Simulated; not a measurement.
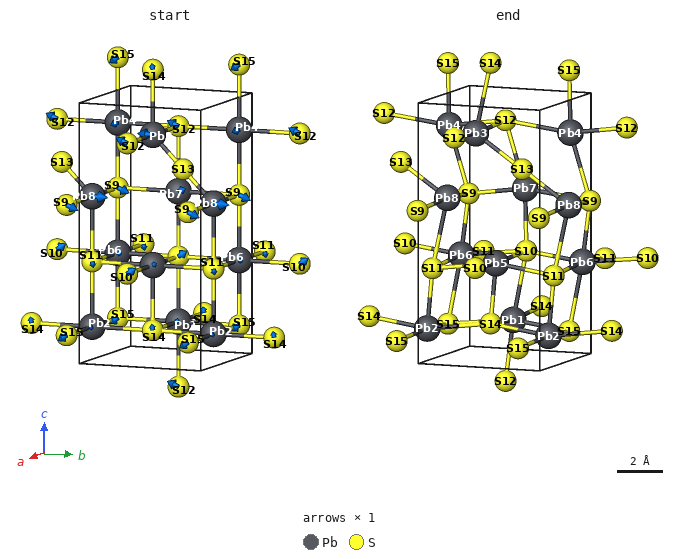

The structure of a defect cell of composition Pb₈S₇ (started half-way along a vacancy jump, in the symmetry of that start) before (left) and after (right) a relaxation, at one scale. The blue arrows give the displacements, at their true length.

A ball-and-stick model of the cell of the calculation, seen slightly off an axis.

Level of theory: DFT PBE+D3(BJ), scalar-relativistic, plane waves, PAW.

Input
```yaml
crystal:
  lattice:
    - [0.0, -5.9335688617, 0.0]
    - [5.9335688214, 0.0, 0.0]
    - [0.0, 0.0, 11.8682244643]
  atoms:
    - { symbol: Pb, position: [0.2500005062, 0.5, 0.1250004007] }
    - { symbol: Pb, position: [0.7500005062, 0.0, 0.1250004007] }
    - { symbol: Pb, position: [0.7499994938, 0.5, 0.8749995993] }
    - { symbol: Pb, position: [0.2499994938, 0.0, 0.8749995993] }
    - { symbol: Pb, position: [0.7500005062, 0.5, 0.3749995993] }
    - { symbol: Pb, position: [0.2500005062, 0.0, 0.3749995993] }
    - { symbol: Pb, position: [0.2499994938, 0.5, 0.6250004007] }
    - { symbol: Pb, position: [0.7499994938, 0.0, 0.6250004007] }
    - { symbol: S, position: [0.2499996626, 0.0, 0.6250288907] }
    - { symbol: S, position: [0.2500003374, 0.5, 0.3749711093] }
    - { symbol: S, position: [0.7500003374, 0.0, 0.3749711093] }
    - { symbol: S, position: [0.2499996626, 0.5, 0.8749711093] }
    - { symbol: S, position: [0.7499996626, -0.25, 0.75] }
    - { symbol: S, position: [0.7500003374, 0.5, 0.1250288907] }
    - { symbol: S, position: [0.2500003374, 0.0, 0.1250288907] }
basis:
  ecutwfc: 420
kpoints:
  mp_grid: { grid: [4, 4, 2] }
hamiltonian:
  xc: pbe
  dispersion: d3bj
scf:
  occupations: { method: gaussian, width: 0.05 }
output:
  forces: true
  stress: true
  eigenvalues: true
  write_density: true
  write_potential: true
  elf: true
  volumetric_format: npy
relax:
  adjacent_minimum: "off"
  f_tol: 0.02
  max_steps: 60
  escape_saddle: false
```

Launched with:
```bash
dft run input.yaml --threads 4 --pin off --max-ram 9216MiB --backend cpu --events-out ev --progress --plain --runs-dir out
```

> Summarise the run.

The energy falls by 4.238 eV per cell of the calculation in 12 accepted moves (13 points after the start). The largest force component goes from 7.4 to 0.0091 eV/Å. The line search rejected the trial step at point 8 of the run, counted from 0. The largest moves, 0.79 Å, are those of Pb3 and Pb8. Pb8 goes along +b. By element the largest moves are Pb 0.79 Å, S 0.63 Å. The cell doesn't change. Among the contacts that change: Pb3–S13 2.098 → 2.725 Å, Pb3–S14 2.967 → 3.327 Å, Pb1–S10 2.967 → 3.249 Å, Pb1–S15 2.967 → 3.212 Å. Among the angles between lasting bonds that change: Pb1–S12–Pb4 90.0° → 105.5°, S14–Pb2–S14 180.0° → 164.6°, Pb5–S11–Pb5 180.0° → 164.6°. The run took of the order of 9 core-minutes on a shared host.

Limits of the set-up: the periodic images lie only 5.9 Å apart, so the values are limited by the cell's size.
